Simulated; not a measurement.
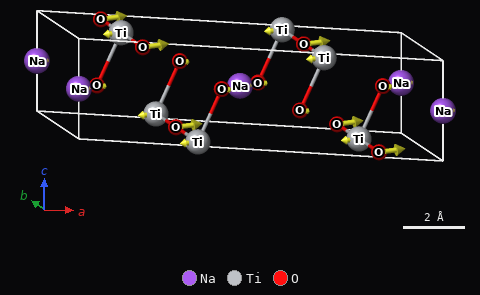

One vibrational mode of solid NaTi2O4 at the zone centre. The yellow arrows are the displacements of the atoms (eigenvector over the root of the mass), of arbitrary overall length and sign. Style: ball-and-stick. Shown: the conventional cell (2 times the calculation's cell), slightly off an axis. Lengths and directions refer to the drawn axes. Only the shorter bonds are drawn.

All numbers below come from DFT PBE, scalar-relativistic, plane waves, PAW.

The input:
```yaml
crystal:
  lattice:
    - [6.418896715, -2.0288108887, 0.0096540282]
    - [6.418896715, 2.0288108887, 0.0096540282]
    - [-0.4846786938, 0.0, 3.3598375237]
  atoms:
    - { symbol: Na, position: [0.0, 0.0, 0.5] }
    - { symbol: Ti, position: [0.6733704219, 0.6733704219, 0.9572367552] }
    - { symbol: Ti, position: [0.3266295781, 0.3266295781, 0.0427632448] }
    - { symbol: O, position: [0.175613139, 0.175613139, 0.9516338961] }
    - { symbol: O, position: [0.3924175211, 0.3924175211, 0.5828691302] }
    - { symbol: O, position: [0.6075824789, 0.6075824789, 0.4171308698] }
    - { symbol: O, position: [0.824386861, 0.824386861, 0.0483661039] }
basis:
  ecutwfc: 420
kpoints:
  mp_grid: { grid: [10, 10, 12] }
hamiltonian:
  xc: pbe
scf:
  occupations: { method: fermi_dirac, width: 0.15 }
output:
  eigenvalues: true
phonons:
  method: dfpt
  eigenvectors: true
```

Run as
```bash
dft run input.yaml --threads 4 --pin off --max-ram 8192MiB --backend cpu --events-out ev --progress --plain --runs-dir out
```

The frequencies depend somewhat on the k-mesh and the smearing.

Q: What mode is this, and where does it lie in the spectrum?

A: This is the B_u mode at 18.7 THz, the highest optical level, infrared-active by symmetry. All motion is along [2 0 1]; it stretches the O–Ti bonds (1.92 Å); the kinetic energy is shared as O 66 %, Ti 34 %. In this calculation the crystal has no gap, so free carriers would screen its infrared response.

Limits of the set-up: an odd number of electrons was run without spin polarisation, which fails if the electron would localise.

Run time: the PBE phonon run behind this took 8 min on 4 threads of Intel Xeon at 2.7 GHz, with a peak memory of 3.5 GiB. The host was shared, and the program was a development build.
